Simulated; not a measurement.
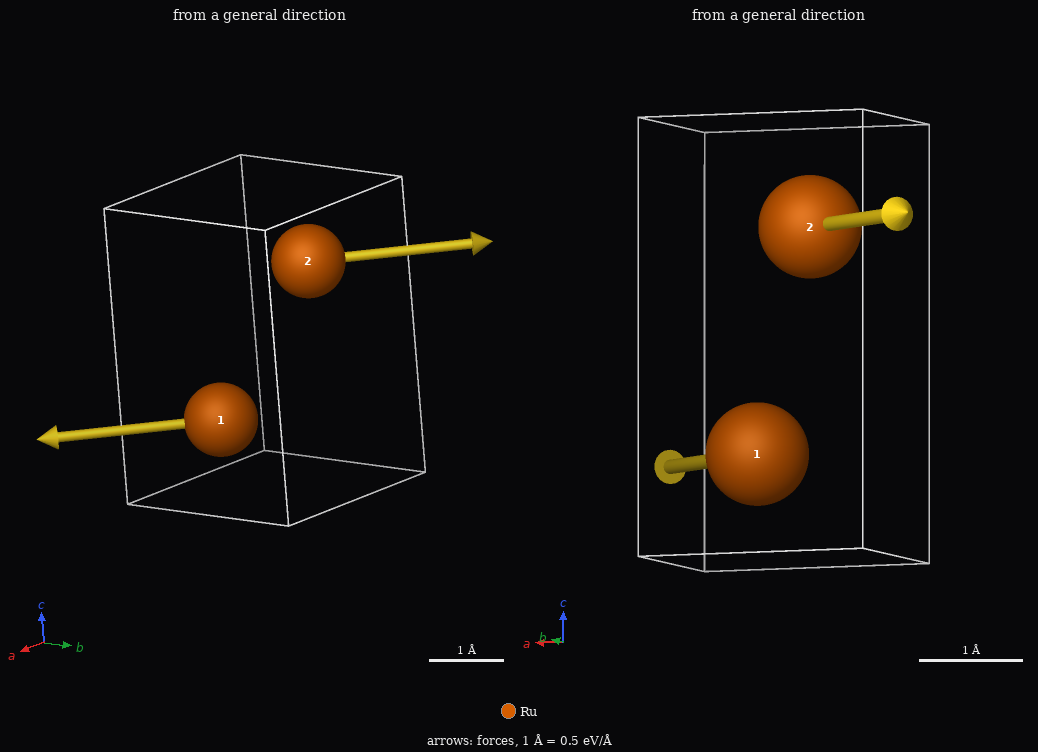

Shown here is a spheres-only view of the crystal, taken from two general directions. The lines enclose the cell (the run's own, in a reduced setting); boundary atoms appear with their images. The arrows are the computed forces on the atoms.

System: Ru. Electronic-structure method: unnamed code, DFT PBE, scalar-relativistic, plane waves, PAW. Parameters: plane waves to 420 eV, k-points about 0.13 Å⁻¹ apart, Gaussian smearing of 0.15 eV, no spin polarisation.

Question: Could this be the end point of a relaxation?

Answer: No. The atoms still feel forces of up to about 1 eV/Å, far above a usual threshold of 0.01 to 0.03 eV/Å.

Question: Which atom carries the strongest force?

Answer: Ru1 and Ru2, about 1 eV/Å.

It goes back to a structure as deposited in the Crystallography Open Database. The cell was then strained or its atoms displaced on purpose. It went into a calculation with the program.

Timing: the PBE single point behind this (2 atoms in its input) took 36 s on one thread of Intel Xeon Platinum 8488C (Sapphire Rapids), with a peak memory of 0.74 GiB. The host was shared, so the time is rough. The program was a development build.
